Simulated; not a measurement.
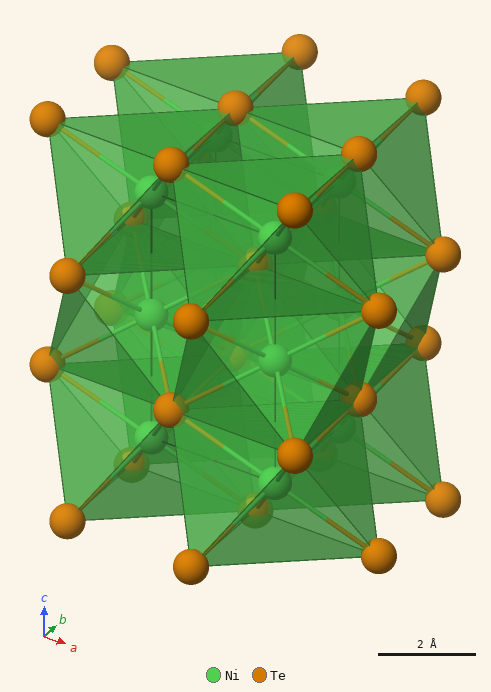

The starting point is a crystal of NiTe (set up in P6_3/mmc) in its unrelaxed database cell. Style: polyhedral. Shown: the cell of the calculation, from a free direction.

Method: DFT r2SCAN, scalar-relativistic, plane waves, PAW. (plane-wave cutoff 500 eV; k-point mesh 12 × 12 × 8; occupations gaussian; smearing width 0.1 eV; no spin polarisation)

Change: The cell is strained by −5.9 % along c and +0.1 % across it (volume −5.7 %), the atoms keeping their fractional coordinates. No relaxation follows.

Predict the response.

Answer. It costs 29.2 meV per atom. Pressure: 0.8 GPa before, 7.7 GPa after. The principal stresses (compression positive) are 10.4 GPa along c and 6.4 GPa across it. All forces vanish by symmetry. Some distances before and after: Ni–Te 2.648 → 2.611 Å. The space group stays P6_3/mmc (No. 194).

Drawn alike, the variant:

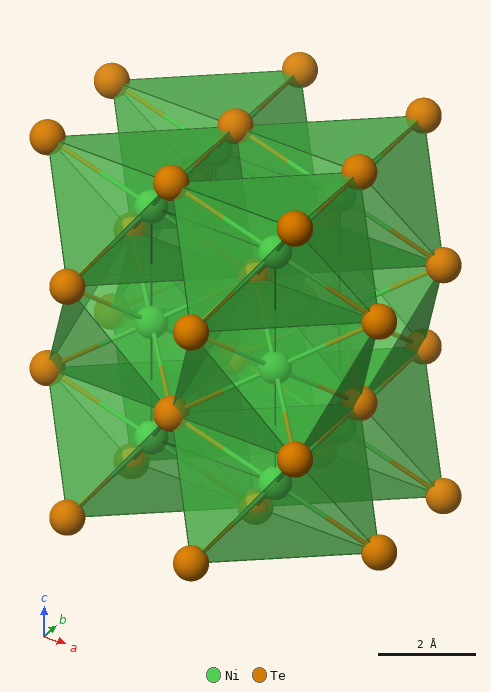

Of two timed runs behind this (r2SCAN single point; inputs of 4 atoms), the shorter took 36 s of wall time and the longer 38 s, on one thread (processor not recorded). The program was a development build.
